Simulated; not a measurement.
## NaCoO$_{2}$: 6 runs along one coordinate

System: NaCoO$_{2}$ (R-3m, 4 atoms in the cell).
Method: Kohn-Sham DFT of a periodic cell, PBE, built-in PAW, spin-polarised.

The 6 runs differ only in the geometry, by an even scaling of the cell at fixed fractional positions. The structure derives from a Materials Project entry.

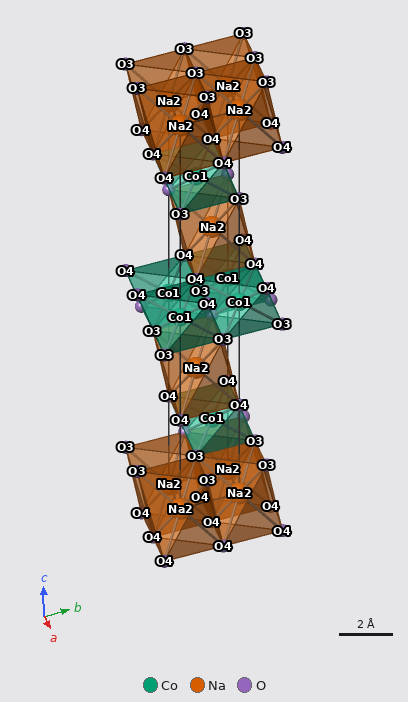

Figure 1. The structure of run 4 (polyhedral view of the cell 3 times as large as that of the calculation, set on its symmetry axes, seen at an oblique angle; polyhedra are completed across the faces of the cell; atoms are numbered from 1 in the order of the input).

### Input of run 4
```yaml
crystal:
  lattice:
    - [1.4502258178, 0.8372882662, 5.1807399442]
    - [-1.4502258178, 0.8372882662, 5.1807399442]
    - [0.0, -1.6745765325, 5.1807399442]
  atoms:
    - { symbol: Co, position: [0.5, 0.5, 0.5], spin: 2.0 }
    - { symbol: Na, position: [0.0, 0.0, 0.0] }
    - { symbol: O, position: [0.76940706, 0.76940706, 0.76940706] }
    - { symbol: O, position: [0.23059294, 0.23059294, 0.23059294] }
hamiltonian:
  xc: pbe
  pseudopotentials: { kind: paw }
magnetization:
  spin_polarized: true
kpoints:
  mp_grid: { grid: [11, 11, 11] }
scf:
  occupations: { method: fermi_dirac, width: 0.05 }
output:
  forces: true
  stress: true
  eigenvalues: true
```

Command:
```bash
dft run input.yaml --threads 2 --pin off --max-ram 5120MiB --backend cpu --events-out ev --progress --plain --runs-dir out
```

Lattice vectors (Å) and fractional positions of run 4:
```
   1.450226    0.837288    5.180740
  -1.450226    0.837288    5.180740
   0.000000   -1.674577    5.180740
Co  0.500000  0.500000  0.500000
Na  0.000000  0.000000  0.000000
O   0.769407  0.769407  0.769407
O   0.230593  0.230593  0.230593
```

Run 3 differs from it as follows:
```diff
-    - [1.4502258178, 0.8372882662, 5.1807399442]
-    - [-1.4502258178, 0.8372882662, 5.1807399442]
-    - [0.0, -1.6745765325, 5.1807399442]
+    - [1.4406845822, 0.8317796313, 5.146655142]
+    - [-1.4406845822, 0.8317796313, 5.146655142]
+    - [0.0, -1.6635592627, 5.146655142]
```

### Results, with one run withheld

| run | volume per atom (Å³) | free energy per atom, from the lowest run given (meV) | pressure (GPa) | gap on the mesh (eV) |
| --- | --- | --- | --- | --- |
| 1 | 8.881 | 30.85 | 15.21 | 1.07 |
| 2 | 9.066 | 16.01 | 10.56 | 1.03 |
| 3 | 9.251 | ? | ? | ? |
| 4 | 9.436 | 1.08 | 2.65 | 0.95 |
| 5 | 9.621 | 0.00 | −0.71 | 0.92 |
| 6 | 9.806 | 2.58 | −3.72 | 0.88 |

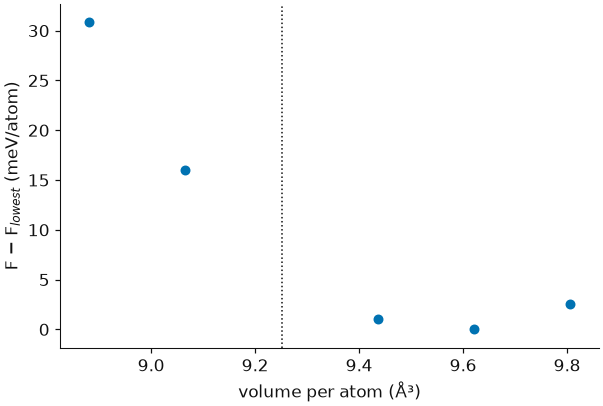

Figure 2. Free energy per atom of the runs given; the dotted line marks run 3.

What should run 3 give?

A cubic polynomial in V^(−2/3) (the Birch–Murnaghan form), fitted to the 5 runs given, misses them by under 0.01 meV per atom. With x = V^(−2/3) − 0.22529 Å⁻², it reads F = 2.9105 + 1673 x + 2.3413e+05 x² + 3.311e+05 x³ (meV per atom). At run 3 it gives 6.26 meV per atom, and the run itself gives 6.27. The slope of the fit gives a pressure −dF/dV of 6.39 GPa there, and the run prints 6.40 GPa. The fit has its minimum at 9.580 Å³ per atom, where V d²F/dV² gives 168 GPa. Cell shape and fractional positions are held, so this is the stiffness under even scaling; the relaxed bulk modulus wasn't computed. The gap on the mesh goes, without turning, from 1.07 eV in run 1 to 0.88 eV in run 6; run 3 has 0.99 eV. These are gaps of this functional on this mesh, which can miss the band edges; they aren't the measured gap.

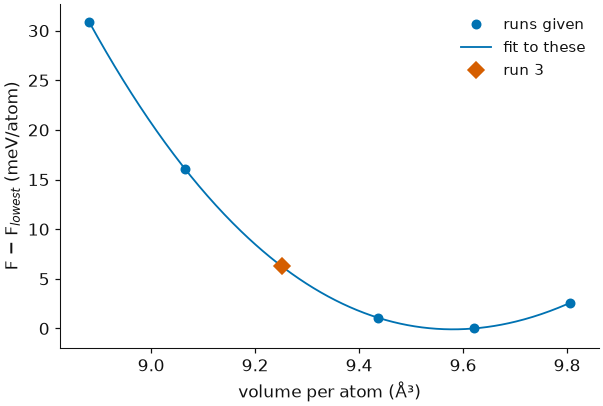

Figure 3. The fit and the withheld run.

### Output, shortened to warnings, some set-up lines, iterations and results (run 3)
```
WARN: the starting moments were not kept: the SCF closed with an absolute magnetisation of 2.0e-6 μB, where they sum to 2 μB in size (1 site). That is at most 0.1 of that sum. Measured as dr2_m measures the in/out step, that magnetisation stands 1.5e-12 eV from none, at or under the dr2_threshold of 1.0e-7 eV: it is no larger than a step whose dr2_m would equal this threshold. The system may hold …
Basis set: ecut = 420 eV, 701 PW (Γ), FFT grids on a1−a3, a2−a3, a3, exchange–correlation on 40×40×80 points (8 copies of the dense FFT grid, shifted against one another)
Symmetry: 12 space group operations
k-points: 146 of 1331
Initial density: superposition of atomic densities (chi_scale 0.1, normalization cell, long waves kept (reshape's long-wave potential 0.11 eV rms))
[...]
SCF iter   1: F=—  HF=-7747.246896 eV  |F-HF|=—  |Δ(HF+E_count)|=         —  Δρ=1.96e-1 (↑1.17e-1 ↓1.96e-1)  dr2=4.38e0  dr2_m=7.00e0  M=0.001 μB ∫|m|=0.173 μB  β_m=0.30  …
SCF iter   2: F=—  HF=-7747.601346 eV  |F-HF|=—  |Δ(HF+E_count)|=   3.54e-1  Δρ=1.23e-1 (↑1.23e-1 ↓9.54e-2)  dr2=8.42e-1  dr2_m=3.55e0  M=0.000 μB ∫|m|=0.142 μB  β_m=0.46  …
SCF iter   3: F=—  HF=-7747.534697 eV  |F-HF|=—  |Δ(HF+E_count)|=   6.66e-2  Δρ=1.06e-1 (↑2.94e-2 ↓1.06e-1)  dr2=4.16e0  dr2_m=7.85e-1  M=0.000 μB ∫|m|=0.102 μB  β_m=0.44  …
SCF iter   4: F=—  HF=-7747.702224 eV  |F-HF|=—  |Δ(HF+E_count)|=   1.68e-1  Δρ=1.65e-2 (↑1.65e-2 ↓3.71e-3)  dr2=5.51e-2  dr2_m=2.21e-2  M=0.000 μB ∫|m|=0.035 μB  β_m=0.45  …
SCF iter   5: F=—  HF=-7747.687261 eV  |F-HF|=—  |Δ(HF+E_count)|=   1.50e-2  Δρ=2.54e-3 (↑2.10e-3 ↓2.54e-3)  dr2=1.40e-3  dr2_m=1.29e-3  M=0.000 μB ∫|m|=0.019 μB  β_m=0.48  …
SCF iter   6: F=—  HF=-7747.688816 eV  |F-HF|=—  |Δ(HF+E_count)|=   1.56e-3  Δρ=1.30e-3 (↑9.24e-4 ↓1.30e-3)  dr2=2.04e-4  dr2_m=2.48e-4  M=0.000 μB ∫|m|=0.011 μB  β_m=0.70  …
SCF iter   7: F=—  HF=-7747.689261 eV  |F-HF|=—  |Δ(HF+E_count)|=   4.45e-4  Δρ=3.44e-4 (↑1.96e-4 ↓3.44e-4)  dr2=2.97e-5  dr2_m=1.36e-5  M=0.000 μB ∫|m|=0.003 μB  β_m=0.68  …
SCF iter   8: F=—  HF=-7747.689294 eV  |F-HF|=—  |Δ(HF+E_count)|=   3.26e-5  Δρ=6.78e-5 (↑6.78e-5 ↓5.72e-5)  dr2=5.41e-7  dr2_m=1.22e-6  M=0.000 μB ∫|m|=0.001 μB  β_m=0.81  …
SCF iter   9: F=—  HF=-7747.689296 eV  |F-HF|=—  |Δ(HF+E_count)|=   2.08e-6  Δρ=2.38e-5 (↑2.38e-5 ↓1.17e-5)  dr2=8.74e-8  dr2_m=9.65e-8  M=0.000 μB ∫|m|=0.000 μB  β_m=0.91  …
SCF iter  10: F=—  HF=-7747.689296 eV  |F-HF|=—  |Δ(HF+E_count)|=   1.74e-7  Δρ=7.66e-6 (↑7.66e-6 ↓5.06e-6)  dr2=4.05e-8  dr2_m=2.15e-9  M=0.000 μB ∫|m|=0.000 μB  β_m=0.93  …
SCF iter  11: F=—  HF=-7747.689296 eV  |F-HF|=—  |Δ(HF+E_count)|=   1.80e-9  Δρ=9.57e-7 (↑7.75e-7 ↓9.57e-7)  dr2=4.91e-10  dr2_m=1.10e-11  M=0.000 μB ∫|m|=0.000 μB  β_m=0.83  …
SCF iter  12: F=-7747.689296 eV  HF=-7747.689296 eV  |F-HF|=5.84e-10  |Δ(HF+E_count)|=  1.27e-10  Δρ=8.18e-7 (↑8.18e-7 ↓7.87e-7)  dr2=5.80e-10  dr2_m=5.44e-12  M=-0.000 μB …
SCF 1 converged in 12 iterations: F = -7747.689296 eV  dr2 = 5.80e-10
WARN: the starting moments were not kept: the SCF closed with an absolute magnetisation of 2.0e-6 μB, where they sum to 2 μB in size (1 site). That is at most 0.1 of that sum. Measured as dr2_m measures the in/out step, that magnetisation stands 1.5e-12 eV from none, at or under the dr2_threshold …
SCF converged after 12 iterations
Magnetization: -0.0000 μB (19.0000 up, 19.0000 down)
Absolute magnetization: 0.0000 μB (∫|ρ↑−ρ↓|, with the PAW one-centre terms)
Spin contamination: 0.0000 ħ² per cell (⟨S²⟩ above its minimum at these occupations)
Per-site moments (μB) at R_I (Å): [(4.133070007684394e-7, 0.7979115799089852), (1.862198910078489e-8, 0.9481941166988078), (-4.909347977886316e-7, 0.7979115799089852), (-4.90934797760483e-7, 0.7979115799089856)]
Free energy (F): -7747.689296 eV
Harris-Foulkes:  -7747.689296 eV  (|F-HF|=5.84e-10)
Internal energy: -7747.689292 eV  (E = F + TS)
E sigma→0 (E₀):  -7747.689294 eV
Entropy (-TS):   -0.000004 eV (-0.001 meV/atom)
Fermi energy:    11.674536 eV
--- Per-component energies (eV) ---
  E_band       = -492.745684
  E_kinetic    = 924.327060
  E_local      = -5383.449459  (includes V_loc(G=0)·N_el)
  E_nonlocal   = 666.191375
  E_hartree    = 2168.800584
  E_xc         = -346.181880
  E_vxc        = -444.543182  (∫ρ·V_xc dr)
[...]
```

Warnings of the run: some starting moments were not kept. Semilocal DFT without U tends to delocalise the d electrons of such compounds and to underestimate the gap.
